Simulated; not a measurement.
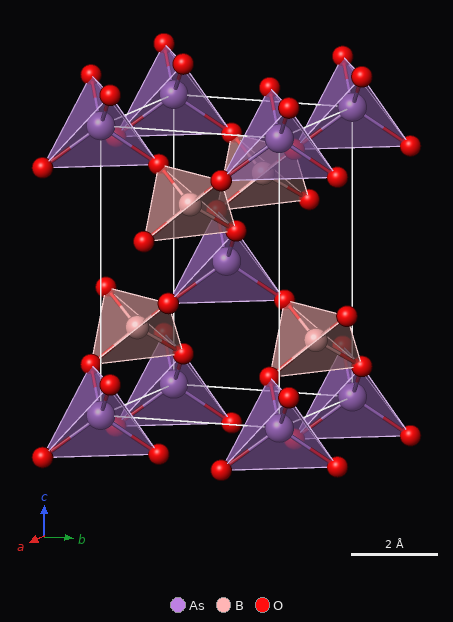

**Figure 1.** The structure as given in the input (polyhedral view of the cell 2 times as large as that of the calculation, set on its symmetry axes, seen slightly off an axis; polyhedra are completed across the faces of the cell).

**Single-point calculation, with input and output: BAsO4**

BAsO4 (6 atoms in the cell), computed with DFT with PBE, PAW plane waves, no spin polarisation.

The structure derives from an entry of the Crystallography Open Database. Figures and captions count atoms from 1; the log counts them from 0 in places.

Input:
```yaml
crystal:
  lattice:
    - [0.0, 4.49793, 0.0]
    - [4.49793, 0.0, 0.0]
    - [2.248965, 2.248965, -3.428436]
  atoms:
    - { symbol: As, position: [0.0, 0.0, 0.0] }
    - { symbol: B, position: [0.75, 0.25, 0.5] }
    - { symbol: O, position: [0.4, 0.3, 0.72] }
    - { symbol: O, position: [0.7, 0.12, 0.28] }
    - { symbol: O, position: [0.88, 0.98, 0.72] }
    - { symbol: O, position: [0.02, 0.6, 0.28] }
  symmetry: { tolerance: 0.0003 }
kpoints:
  mp_grid: { grid: [5, 5, 5], shift: [0, 0, 0] }
magnetization:
  spin_polarized: false
scf:
  occupations: { method: fermi_dirac }
hamiltonian:
  pseudopotentials: { kind: paw }
  xc: pbe
basis:
  ecutwfc: 420
output:
  forces: true
  stress: true
  eigenvalues: true
  write_density: true
  write_potential: true
  elf: true
  volumetric_format: npy
```

Run as:
```bash
dft run input.yaml --threads 1 --pin off --max-ram 2560MiB --backend cpu --events-out ev --progress --plain --runs-dir out
```

What the program printed:
```
Engine: dft, x86_64-unknown-linux-gnu
Pseudopotentials: kind: paw
Pseudopotential: As, paw, valence charge 15, recommended cutoff 420 eV (normal), As.paw
Pseudopotential: B, paw, valence charge 3, recommended cutoff 420 eV (normal), B.paw
Pseudopotential: O, paw, valence charge 6, recommended cutoff 420 eV (normal), O.paw
Functional definition: PBE
  parameter kappa = 0.804
  parameter beta = 0.06672455060314922
  exchange = pbe_x(kappa = kappa, mu = beta*pi^2/3)
  correlation = pbe_c(beta = beta)
Crystal: 6 atoms, lattice volume = 69.362 Å³
Basis set: ecut = 420 eV, 1339 PW (Γ), exchange–correlation on 64×64×64 points (8 copies of the dense FFT grid, shifted against one another)
Bands: 27, of which v1, the nominal top of the filled ones, is band 21 counted from 1 (20 counted from 0)
Symmetry: 4 space group operations
Space group: I-4 (ITA 82), of the structure as read, at distance tolerance 1.2e-3 Å
k-points: 21 of 125 (time reversal used)
Non-local potential: As, projectors of the file, l = 0: 2, l = 1: 2, l = 2: 3, l = 3: 1
Non-local potential: B, projectors of the file, l = 0: 2, l = 1: 2, l = 2: 1
Non-local potential: O, projectors of the file, l = 0: 2, l = 1: 2, l = 2: 1
PAW form: soft (Blöchl's): semilocal exchange-correlation on the pseudo side does not see the compensation charge
PAW one-centre angular grid: As, 590 points (default); XC on 64 Gauss nodes
PAW one-centre angular grid: B, 110 points (default); XC on 64 Gauss nodes
PAW one-centre angular grid: O, 110 points (default); XC on 64 Gauss nodes
Initial density: superposition of atomic densities (neutral atoms: chi_scale 0, normalization atom), corrected by the library's trained network
Initial wavefunctions: pseudopotential atomic-orbital guess
Functional: x = pbe(κ = 0.804, μ = 0.2195149727645171), c = pbe(β = 0.06672455060314922)
SCF iter   1: F=—  HF=-7281.700864 eV  |F-HF|=—  |Δ(HF+E_count)|=         —  Δρ=1.45e-3  dr2=3.71e-4  ethr=1.77e-3  ⟨swp⟩=5.1  Hψ=2625  notcnv=0
preconditioner: auto → none  [insulator: Δε(μ)=4.999 eV  Ē_g=16.489 eV  σ=0.100 eV  W_gap=1.00  n_scr=14 (ndim 8)  ℏωp=25.2 eV  f_vac=0.168  D(μ)=0.00/eV (n_scr^D=0)  ε∞_Penn≈3.3]
SCF iter   2: F=—  HF=-7281.702293 eV  |F-HF|=—  |Δ(HF+E_count)|=   1.43e-3  Δρ=7.17e-4  dr2=9.27e-5  ethr=8.84e-7  ⟨swp⟩=2.5  Hψ=1222  notcnv=0  defer=1
SCF iter   3: F=—  HF=-7281.702722 eV  |F-HF|=—  |Δ(HF+E_count)|=   4.29e-4  Δρ=2.17e-4  dr2=1.56e-5  ethr=2.21e-7  ⟨swp⟩=2.0  Hψ=974  notcnv=0  defer=1
SCF iter   4: F=—  HF=-7281.702758 eV  |F-HF|=—  |Δ(HF+E_count)|=   3.64e-5  Δρ=4.84e-5  dr2=7.53e-7  ethr=3.71e-8  ⟨swp⟩=2.0  Hψ=785  notcnv=0  defer=1
SCF iter   5: F=—  HF=-7281.702759 eV  |F-HF|=—  |Δ(HF+E_count)|=   3.64e-7  Δρ=2.17e-5  dr2=2.87e-7  ethr=1.79e-9  ⟨swp⟩=2.0  Hψ=974  notcnv=0  defer=1
SCF iter   6: F=-7281.702759 eV  HF=-7281.702759 eV  |F-HF|=4.95e-9  |Δ(HF+E_count)|=   3.04e-8  Δρ=6.95e-6  dr2=1.88e-8  ethr=2.38e-10  ⟨swp⟩=11.2  Hψ=3985  notcnv=0
SCF 1 converged in 6 iterations: F = -7281.702759 eV  dr2 = 1.88e-8
  greatest PAW one-centre occupation: 1.000 electrons in one spin orbital (limit 2), on the As atom at site 0 (counted from 0), in its partial waves of l = 2
```

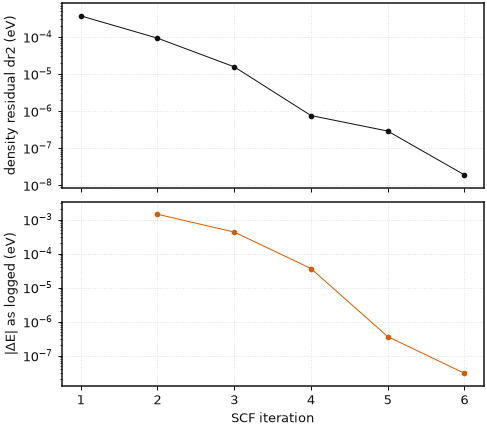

**Figure 2.** Convergence of the self-consistent field: density residual dr2 and size of the energy change against the SCF iteration. The residual falls at every step.

```
SCF converged after 6 iterations
Free energy (F): -7281.702759 eV
Harris-Foulkes:  -7281.702759 eV  (|F-HF|=4.95e-9)
Internal energy: -7281.702759 eV  (E = F + TS)
E sigma→0 (E₀):  -7281.702759 eV
Fermi energy:    6.176914 eV
--- Per-component energies (eV) ---
  E_band       = -428.777692
  E_kinetic    = 855.886767
  E_local      = -4131.637753  (includes V_loc(G=0)·N_el)
  E_nonlocal   = -460.141645
  E_hartree    = 1862.397819
  E_xc         = -403.525841
  E_vxc        = -490.545898  (∫ρ·V_xc dr)
  E_paw        = -2555.123267  (= ΣΔE_a)
  E_vpaw       = 72.852433  (= ΣTr[D̂ρ^β])
  E_aug_tail   = 0.009992  (compensation charges beyond the density's cutoff)
  E_ewald      = -2449.568830
  E_smearing   = -0.000000  (= −TS)
  E_closure    = 0.000000  (closes the sum)
  Σ components = -7281.702759   (vs F -7281.702759, Δ=0.00e0)
--- Forces (eV/Å), atoms counted from 1 ---
  atom   1  As     0.00000000    -0.00000000    -0.00000000
  atom   2  B      0.00000000    -0.00000000     0.00000000
  atom   3  O      0.12083999     1.60918036     0.45948592
  atom   4  O      1.60918036    -0.12083999    -0.45948592
  atom   5  O     -0.12083999    -1.60918036     0.45948592
  atom   6  O     -1.60918036     0.12083999    -0.45948592
  max |Σ_I F_I| component: 1.67e-16 eV/Å
--- Stress (GPa, compression-positive) ---
        4.268535       0.000020      -0.000000
       -0.000020       4.268535      -0.000000
       -0.000000      -0.000000       5.666920
  P = ⅓ Tr σ = 4.7347 GPa (47.347 kbar)
--- Band table (eV; the first three rows and the last of 21) ---
  k-point 0: bands = ["-31.9778", "-31.9591", "-31.9591", "-31.8683", "-31.8331", "-16.9086", "-13.7754", "-13.7754", "-13.4162", "-6.9457", "-2.8833", "-2.8833", "-1.8967", "0.4685", "1.0928", "2.0118", "2.6411", "2.6411", "3.0182", "3.1040", "3.1040", "8.4842", "11.6363", "13.3162", "13.3162", "14.0752", "17.2612"]
  k-point 1: bands = ["-31.9778", "-31.9589", "-31.9589", "-31.8683", "-31.8331", "-16.6742", "-13.9043", "-13.8147", "-13.8147", "-6.3578", "-2.5866", "-2.5866", "-2.3290", "0.6911", "1.2028", "1.8048", "2.3373", "2.3373", "2.4602", "3.1976", "3.1976", "9.2545", "12.0521", "12.6733", "12.6733", "14.1069", "16.9180"]
  k-point 2: bands = ["-31.9779", "-31.9586", "-31.9586", "-31.8684", "-31.8331", "-16.0337", "-14.8943", "-13.8771", "-13.8771", "-5.1298", "-3.3041", "-2.0034", "-2.0034", "0.9209", "1.2963", "1.5322", "1.6801", "1.6801", "1.8690", "3.4274", "3.4274", "10.3229", "11.8815", "11.8815", "12.5682", "14.4213", "16.6739"]
  k-point 20: bands = ["-31.9777", "-31.9595", "-31.9586", "-31.8680", "-31.8330", "-16.1081", "-14.9119", "-13.8886", "-13.5903", "-5.7508", "-3.9330", "-2.0070", "-1.2483", "0.0852", "0.9496", "1.5727", "1.9213", "2.7608", "3.0227", "3.1372", "3.3892", "9.7402", "12.2509", "12.5532", "13.4379", "15.1054", "15.4357"]
```

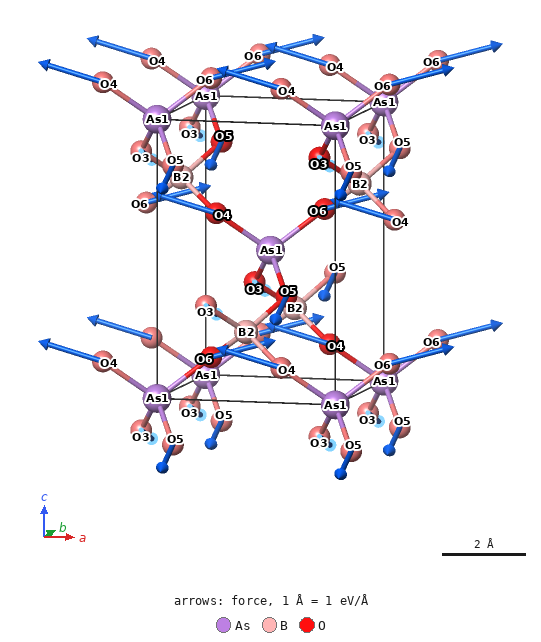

**Figure 3.** Forces on the atoms as blue arrows (ball-and-stick view of the cell 2 times as large as that of the calculation, set on its symmetry axes, seen slightly off an axis; neighbours outside the cell are drawn fainter; atoms are numbered from 1 in the order of the input). The largest act on all 4 O atoms (1.68 eV/Å). The geometry is not a stationary point of this energy.

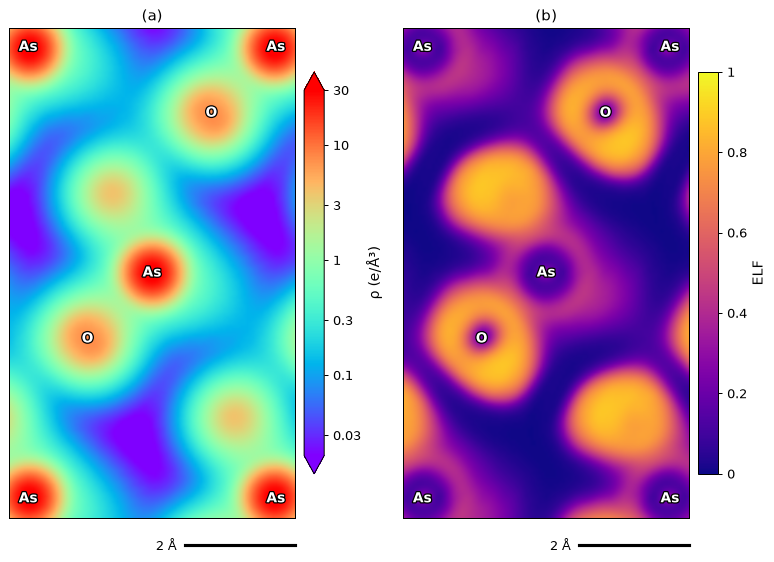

**Figure 4.** (a) valence electron density; (b) ELF on the (011) plane of the conventional cell. The section cuts through As and O sites. As–O (1.68 Å): ρ at the midpoint is about 1.5 e/Å³; the ELF peaks at about 0.80 between the atoms (a shared but strongly polarised pair). Away from the nuclei the density in this plane falls to 0.01 e/Å³ at its lowest. The plotted fields are those of the smooth pseudo-waves, so they aren't physical inside the PAW spheres.

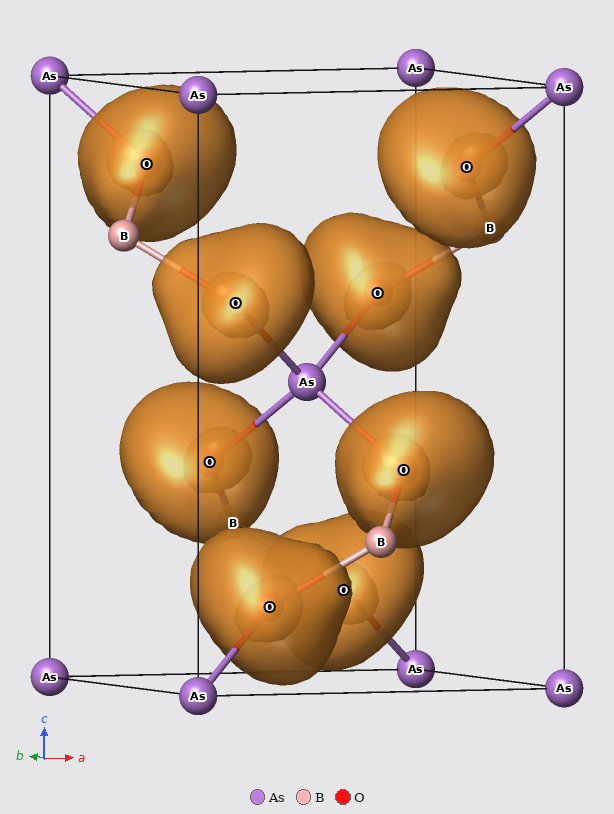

**Figure 5.** Isosurface of the electron localisation function at 0.7 (orange), seen at an oblique angle. Only the valence region is drawn (cores and ρ < 0.01 e/Å³ removed). Sticks mark near contacts. The outline is the cell set on symmetry axes. Profiles from the grid: B–O (1.50 Å): the ELF peaks at about 0.85 between the atoms, which marks a polar covalent bond. As–O (1.68 Å): the ELF peaks at about 0.80 between the atoms (a shared but strongly polarised pair).

Key numbers:

| quantity | value |
| --- | --- |
| outcome | converged |
| space group (tolerance 0.01 Å) | I-4 (82) |
| electrons treated | 42 |
| free energy | −7281.7028 eV |
| Fermi energy | 6.177 eV |
| gap on the k-point mesh | 5.00 eV |
| pressure | 4.73 GPa |
| largest force (length of the vector) | 1.678 eV/Å |
| hardware | 1 thread of Intel Xeon (Sapphire Rapids), 10 GiB of memory available, shared host |
| wall time | 3.5 s |
| peak memory | 0.42 GiB |
